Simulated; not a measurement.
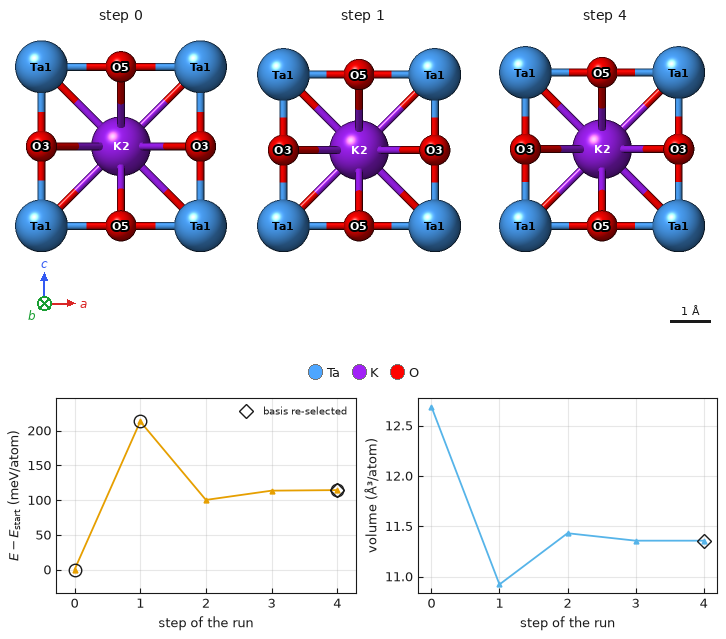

Frames of a relaxation of solid KTaO3 (set up in Pm-3m), marked on the history of the run. The picture is a ball-and-stick view of the cell of the calculation, seen along the b axis.

The run lets cell and atoms move.

The calculation used Kohn-Sham DFT of a periodic cell, r2SCAN, built-in PAW.

Input file:
```yaml
crystal:
  lattice:
    - [3.9883, 0.0, 0.0]
    - [0.0, 3.9883, 0.0]
    - [0.0, 0.0, 3.9883]
  atoms:
    - { symbol: Ta, position: [0.0, 0.0, 0.0] }
    - { symbol: K, position: [0.5, 0.5, 0.5] }
    - { symbol: O, position: [0.0, 0.0, 0.5] }
    - { symbol: O, position: [0.0, 0.5, 0.0] }
    - { symbol: O, position: [0.5, 0.0, 0.0] }
hamiltonian:
  xc: r2scan
  pseudopotentials: { kind: paw }
kpoints:
  mp_grid: { grid: [7, 7, 7] }
scf:
  occupations: { method: fermi_dirac, width: 0.05 }
output:
  forces: true
  stress: true
  eigenvalues: true
  write_density: true
  write_potential: true
  elf: true
  volumetric_format: npy
relax:
  f_tol: 0.01
  max_steps: 40
  cell: { stress_tol: 0.05, p_target: 30.0 }
```

Command:
```bash
dft run input.yaml --threads 2 --pin off --max-ram 5632MiB --backend cpu --events-out ev --progress --plain --runs-dir out
```

**Describe the path.**

The atoms keep their places relative to the cell (all moves are under 0.005 Å). The drawn cell changes as follows: a = b = c 3.988 → 3.844 Å (−3.6 %); the volume changes by −10.5 %. Near-neighbour distances that change, for instance: K–Ta 3.454 → 3.329 Å, K–O 2.820 → 2.718 Å, O–Ta 1.994 → 1.922 Å. The space group stays Pm-3m (No. 221). After 3 accepted moves (4 points after the start) the energy has risen by 114 meV per atom. With the target pressure of 30 GPa, the enthalpy E + pV changes by −135 meV per atom. All forces vanish by symmetry, so only the cell relaxes. The pressure goes from 0.30 to 30.02 GPa. The SCF was repeated once at an unchanged geometry on a basis and grid sized afresh for the cell, which shifted the energy by 0.8 meV per atom at most. Energy changes below include the shifts from bases selected anew. From step 0 to 1: volume −13.9 %, energy +213 meV per atom. From step 1 to 4: volume +4.0 %, energy −98.7 meV per atom.

Run time: the r2SCAN cell relaxation behind this (5 atoms in its input) took 17 s of wall time on 2 threads of Arm Neoverse V1, with a peak memory of 0.48 GiB. The host was shared with other jobs. The program was a development build.
